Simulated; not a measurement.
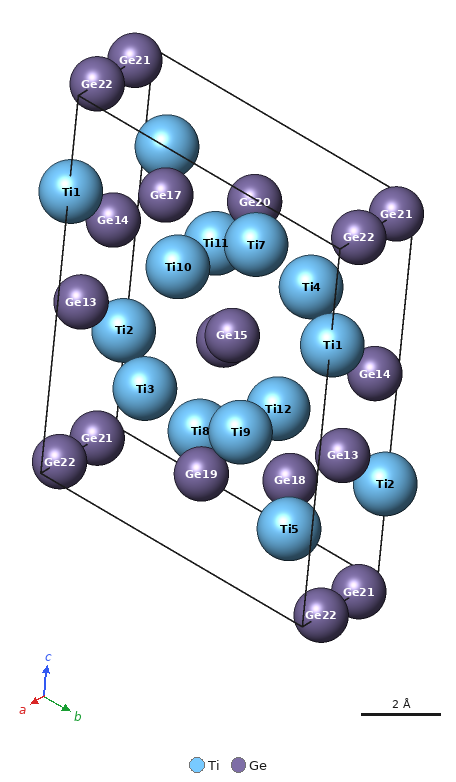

The structure as given in the input (spheres-only view of the reduced cell, seen slightly off an axis; atoms are numbered from 1 in the order of the input).

**Ti₆Ge₅: band-structure calculation (part 1 of 2)**

The run: band-structure calculation of Ti₆Ge₅ (22 atoms in the cell). Method and program: DFT PBE, scalar-relativistic, plane waves, PAW, no spin polarisation.

The structure derives from a Materials Project entry. Figures and captions count atoms from 1; the log counts them from 0 in places.

### What the program printed
```
scf.n_extra_bands = 55 over 142 filled bands (N_el = 284.0): the run solves 197 bands
Engine: dft, aarch64-unknown-linux-gnu
Pseudopotentials: kind: paw
Pseudopotential: Ti, paw, valence charge 12, recommended cutoff 420 eV (normal), Ti.paw
Pseudopotential: Ge, paw, valence charge 14, recommended cutoff 420 eV (normal), Ge.paw
Functional definition: PBE
  parameter kappa = 0.804
  parameter beta = 0.06672455060314922
  exchange = pbe_x(kappa = kappa, mu = beta*pi^2/3)
  correlation = pbe_c(beta = beta)
Crystal: 22 atoms, lattice volume = 354.182 Å³
Basis set: ecut = 420 eV, 6921 PW (Γ), exchange–correlation on 144×144×108 points (8 copies of the dense FFT grid, shifted against one another)
Bands: 197, of which v1, the nominal top of the filled ones, is band 142 counted from 1 (141 counted from 0)
Symmetry: 4 space group operations
Space group: C2/m (ITA 12), of the structure as read, at distance tolerance 7.1e-5 Å
k-points: 114 of 384
Non-local potential: Ti, projectors of the file, l = 0: 3, l = 1: 2, l = 2: 3, l = 3: 1
Non-local potential: Ge, projectors of the file, l = 0: 2, l = 1: 2, l = 2: 3, l = 3: 1
PAW form: soft (Blöchl's): semilocal exchange-correlation on the pseudo side does not see the compensation charge
PAW one-centre angular grid: Ti, 590 points (default); XC on 64 Gauss nodes
PAW one-centre angular grid: Ge, 590 points (default); XC on 64 Gauss nodes
Initial density: superposition of atomic densities (neutral atoms: chi_scale 0, normalization atom), corrected by the library's trained network
Initial wavefunctions: pseudopotential atomic-orbital guess
Functional: x = pbe(κ = 0.804, μ = 0.2195149727645171), c = pbe(β = 0.06672455060314922)
SCF iter   1: F=—  HF=-72960.606210 eV  |F-HF|=—  |Δ(HF+E_count)|=         —  Δρ=3.73e-3  dr2=6.61e-2  ethr=1.77e-3  ⟨swp⟩=5.0  Hψ=74461  notcnv=0  defer=783
preconditioner: auto → Kerker (q_TF=auto, 2.630 Å⁻¹)  [metal: Δε(μ)=0.003 eV  Ē_g=17.165 eV  σ=0.100 eV  W_gap=0.02  n_scr=98 (ndim 8)  ℏωp=27.1 eV  f_vac=0.000  D(μ)=20.63/eV (n_scr^D=198)]
SCF iter   2: F=—  HF=-72960.603391 eV  |F-HF|=—  |Δ(HF+E_count)|=   2.82e-3  Δρ=2.15e-3  dr2=2.54e-2  ethr=2.33e-5  ⟨swp⟩=1.3  Hψ=25920  notcnv=0  defer=1140
SCF iter   3: F=—  HF=-72960.601632 eV  |F-HF|=—  |Δ(HF+E_count)|=   1.76e-3  Δρ=2.96e-4  dr2=4.95e-4  ethr=8.93e-6  ⟨swp⟩=2.0  Hψ=21742  notcnv=0  defer=1140
SCF iter   4: F=—  HF=-72960.601548 eV  |F-HF|=—  |Δ(HF+E_count)|=   8.32e-5  Δρ=9.41e-5  dr2=4.94e-5  ethr=1.74e-7  ⟨swp⟩=2.0  Hψ=28122  notcnv=0  defer=1140
SCF iter   5: F=—  HF=-72960.601450 eV  |F-HF|=—  |Δ(HF+E_count)|=   9.80e-5  Δρ=4.26e-5  dr2=5.41e-6  ethr=1.74e-8  ⟨swp⟩=2.0  Hψ=28228  notcnv=0  defer=1140
SCF iter   6: F=—  HF=-72960.601443 eV  |F-HF|=—  |Δ(HF+E_count)|=   7.05e-6  Δρ=1.19e-5  dr2=4.99e-7  ethr=1.90e-9  ⟨swp⟩=2.0  Hψ=28135  notcnv=0  defer=1141
SCF iter   7: F=-72960.601443 eV  HF=-72960.601443 eV  |F-HF|=2.26e-8  |Δ(HF+E_count)|=   4.20e-8  Δρ=2.88e-6  dr2=4.37e-8  ethr=3.52e-11  ⟨swp⟩=11.8  Hψ=132981  notcnv=0
SCF 1 converged in 7 iterations: F = -72960.601443 eV  dr2 = 4.37e-8
  greatest PAW one-centre occupation: 0.999 electrons in one spin orbital (limit 2), on the Ti atom at site 7 (counted from 0), in its partial waves of l = 0
```

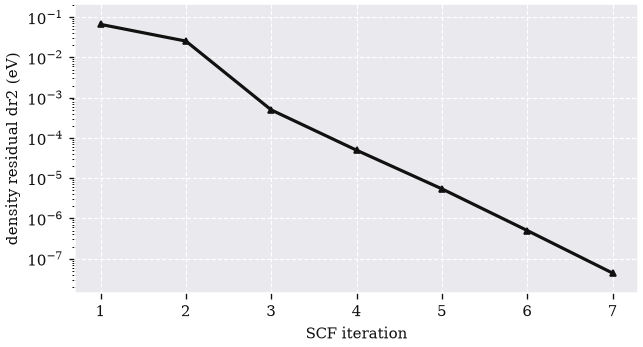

Convergence of the self-consistent field: density residual dr2 against the SCF iteration. The residual falls at every step.

```
NSCF: frozen V_eff on 94 k-points
NSCF: frozen V_eff on 355 k-points
SCF converged after 7 iterations
Free energy (F): -72960.601443 eV
Harris-Foulkes:  -72960.601443 eV  (|F-HF|=2.26e-8)
Internal energy: -72960.496799 eV  (E = F + TS)
E sigma→0 (E₀):  -72960.549121 eV
Entropy (-TS):   -0.104644 eV (-4.757 meV/atom)
Fermi energy:    13.922665 eV
--- Per-component energies (eV) ---
  E_band       = -2526.088936
  E_kinetic    = 4404.229771
  E_local      = -29881.195765  (includes V_loc(G=0)·N_el)
  E_nonlocal   = 4286.343521
  E_hartree    = 12991.573235
  E_xc         = -1942.219685
  E_vxc        = -2132.924491  (∫ρ·V_xc dr)
  E_paw        = -32773.534569  (= ΣΔE_a)
  E_vpaw       = -5185.701737  (= ΣTr[D̂ρ^β])
  E_aug_tail   = 0.004619  (compensation charges beyond the density's cutoff)
  E_ewald      = -30045.697925
  E_smearing   = -0.104644  (= −TS)
  E_closure    = 0.000000  (closes the sum)
  Σ components = -72960.601443   (vs F -72960.601443, Δ=0.00e0)
--- Forces (eV/Å), atoms counted from 1 ---
  atom   1  Ti     0.00145115     0.00000000     0.00111740
  atom   2  Ti    -0.00145115     0.00000000    -0.00111740
  atom   3  Ti     0.00068911     0.00000000     0.00045719
  atom   4  Ti    -0.00068911     0.00000000    -0.00045719
  atom   5  Ti     0.00198000     0.00000000     0.00160456
  atom   6  Ti    -0.00198000     0.00000000    -0.00160456
  atom   7  Ti    -0.00283210     0.00000000    -0.00057787
  atom   8  Ti     0.00283210     0.00000000     0.00057787
  atom   9  Ti     0.00026959     0.00148242    -0.00005957
  atom  10  Ti    -0.00026959     0.00148242     0.00005957
  atom  11  Ti    -0.00026959    -0.00148242     0.00005957
  atom  12  Ti     0.00026959    -0.00148242    -0.00005957
  atom  13  Ge     0.00020804     0.00000000    -0.00001399
  atom  14  Ge    -0.00020804     0.00000000     0.00001399
  atom  15  Ge    -0.00031546     0.00000000     0.00044723
  atom  16  Ge     0.00031546     0.00000000    -0.00044723
  atom  17  Ge    -0.00373306     0.00000000    -0.00069510
  atom  18  Ge     0.00373306     0.00000000     0.00069510
  atom  19  Ge     0.00001310     0.00000000     0.00099915
  atom  20  Ge    -0.00001310     0.00000000    -0.00099915
  atom  21  Ge     0.00000000     0.00179666     0.00000000
  atom  22  Ge     0.00000000    -0.00179666     0.00000000
  max |Σ_I F_I| component: 8.67e-19 eV/Å
--- Stress (GPa, compression-positive) ---
        0.004962       0.000000       0.001507
        0.000000      -0.001145       0.000000
        0.001507       0.000000      -0.000352
  P = ⅓ Tr σ = 0.0012 GPa (0.012 kbar)
--- Band table (eV; the first three rows and the last of 114) ---
  k-point 0: bands = ["-43.2732", "-43.2731", "-43.2592", "-43.2592", "-42.8831", "-42.8829", "-42.8765", "-42.8765", "-42.6382", "-42.6381", "-42.5067", "-42.5066", "-19.5894", "-19.5875", "-19.5675", "-19.5673", "-19.5577", "-19.5549", "-19.5163", "-19.5145", "-19.4870", "-19.4829", "-19.4602", "-19.4574", "-19.2771", "-19.2697", "-19.2261", "-19.2103", "-19.2038", "-19.1966", "-19.1802", "-19.1778", "-19.1769", "-19.1699", "-19.1490", "-19.1458", "-19.1324", "-19.1310", "-18.9914", "-18.9890",
      "-18.9631", "-18.9624", "-18.8845", "-18.8832", "-18.8561", "-18.8560", "-18.3665", "-18.3660", "-10.5405", "-10.4262", "-10.4183", "-10.3153", "-10.3087", "-10.2983", "-10.2940", "-10.2865", "-10.2828", "-10.2509", "-10.1596", "-10.1489", "-10.1412", "-10.1243", "-10.1103", "-10.1081", "-10.1063", "-10.1049", "-10.1011", "-10.1007", "-10.0971", "-10.0967", "-10.0963", "-10.0953", "-10.0935", "-10.0834", "-10.0823", "-10.0792", "-10.0786", "-10.0764", "-10.0738", "-10.0723",
      "-10.0707", "-10.0668", "-10.0664", "-10.0644", "-10.0635", "-10.0561", "-10.0551", "-10.0536", "-10.0440", "-10.0424", "-10.0422", "-10.0397", "-10.0389", "-10.0358", "-10.0346", "-10.0325", "-10.0209", "-10.0184", "2.4114", "3.6530", "4.0155", "4.5333", "4.9861", "5.8787", "5.9846", "6.0306", "6.7194", "7.4591", "8.9904", "9.1058", "9.5455", "9.6773", "9.7139", "9.8805", "10.1849", "10.6413", "10.7249", "10.7654", "11.1231", "11.1611",
      "11.1682", "11.3841", "11.4743", "11.5306", "11.6715", "11.8992", "11.9560", "11.9564", "12.1503", "12.3568", "12.4384", "12.5504", "12.5999", "12.6848", "12.9153", "13.0192", "13.1538", "13.1589", "13.2348", "13.4685", "13.4786", "13.6808", "13.8329", "14.0140", "14.1618", "14.2753", "14.6786", "14.7023", "14.7149", "14.8768", "14.9707", "15.1470", "15.1489", "15.1585", "15.4510", "15.4545", "15.5921", "15.6507", "15.7028", "15.7402",
      "15.7996", "15.8276", "15.8641", "15.9297", "16.2464", "16.2828", "16.2829", "16.3822", "16.4501", "16.4838", "16.5749", "16.6713", "16.7589", "16.7801", "16.7887", "16.8100", "16.8475", "17.1127", "17.1217", "17.1458", "17.3272", "17.3981", "17.5414", "17.6556", "17.7020", "17.9153", "17.9358", "18.0364", "18.3310", "18.4243", "18.4785", "18.6471", "18.7383", "18.8135", "19.2932", "19.7727", "19.7797"]
  k-point 1: bands = ["-43.2732", "-43.2731", "-43.2592", "-43.2592", "-42.8832", "-42.8829", "-42.8766", "-42.8764", "-42.6382", "-42.6381", "-42.5067", "-42.5066", "-19.5896", "-19.5877", "-19.5675", "-19.5673", "-19.5576", "-19.5551", "-19.5165", "-19.5150", "-19.4861", "-19.4826", "-19.4600", "-19.4574", "-19.2770", "-19.2701", "-19.2257", "-19.2109", "-19.2037", "-19.1956", "-19.1801", "-19.1780", "-19.1767", "-19.1705", "-19.1498", "-19.1451", "-19.1323", "-19.1310", "-18.9915", "-18.9893",
      "-18.9632", "-18.9623", "-18.8844", "-18.8833", "-18.8561", "-18.8559", "-18.3665", "-18.3661", "-10.5405", "-10.4262", "-10.4183", "-10.3153", "-10.3087", "-10.2984", "-10.2939", "-10.2865", "-10.2828", "-10.2508", "-10.1596", "-10.1488", "-10.1412", "-10.1243", "-10.1101", "-10.1081", "-10.1062", "-10.1050", "-10.1012", "-10.1007", "-10.0971", "-10.0966", "-10.0962", "-10.0952", "-10.0937", "-10.0834", "-10.0821", "-10.0799", "-10.0786", "-10.0757", "-10.0738", "-10.0724",
      "-10.0709", "-10.0667", "-10.0664", "-10.0643", "-10.0636", "-10.0560", "-10.0551", "-10.0537", "-10.0441", "-10.0427", "-10.0424", "-10.0393", "-10.0389", "-10.0358", "-10.0343", "-10.0325", "-10.0207", "-10.0186", "2.4793", "3.5630", "3.9779", "4.4268", "5.0692", "5.9290", "5.9709", "6.1386", "6.7123", "7.4591", "8.9172", "9.2618", "9.4983", "9.6172", "9.6618", "9.7618", "10.2371", "10.6107", "10.7000", "10.8716", "11.0721", "11.1770",
      "11.2401", "11.3747", "11.5409", "11.6336", "11.6752", "11.9139", "11.9496", "11.9912", "12.0696", "12.3401", "12.4110", "12.5059", "12.5665", "12.7793", "12.8500", "12.9351", "13.1494", "13.2515", "13.2782", "13.3774", "13.5176", "13.6615", "13.8768", "14.0193", "14.2045", "14.2841", "14.5051", "14.7736", "14.7833", "14.8010", "14.8554", "15.0984", "15.1572", "15.2626", "15.4877", "15.5179", "15.5401", "15.6291", "15.6545", "15.7514",
      "15.7839", "15.8251", "15.8731", "15.9878", "16.2457", "16.2476", "16.2788", "16.3013", "16.4079", "16.5583", "16.5882", "16.6338", "16.7125", "16.7584", "16.7988", "16.8470", "16.9539", "17.0084", "17.0457", "17.2505", "17.3107", "17.3627", "17.4601", "17.7305", "17.7353", "17.9241", "17.9658", "18.0894", "18.2599", "18.4946", "18.6155", "18.7986", "18.8428", "19.0278", "19.1937", "19.3017", "19.5187"]
```

Time and hardware: the PBE single point behind this (22 atoms in its input) took 24 min of wall time on 4 threads of Arm Neoverse N1, with a peak memory of 8 GiB. Command: `dft run input.yaml --threads 4 --pin off --max-ram 10240MiB --backend cpu --events-out ev --progress --plain --runs-dir out`. The host was shared, and the program was a development build.
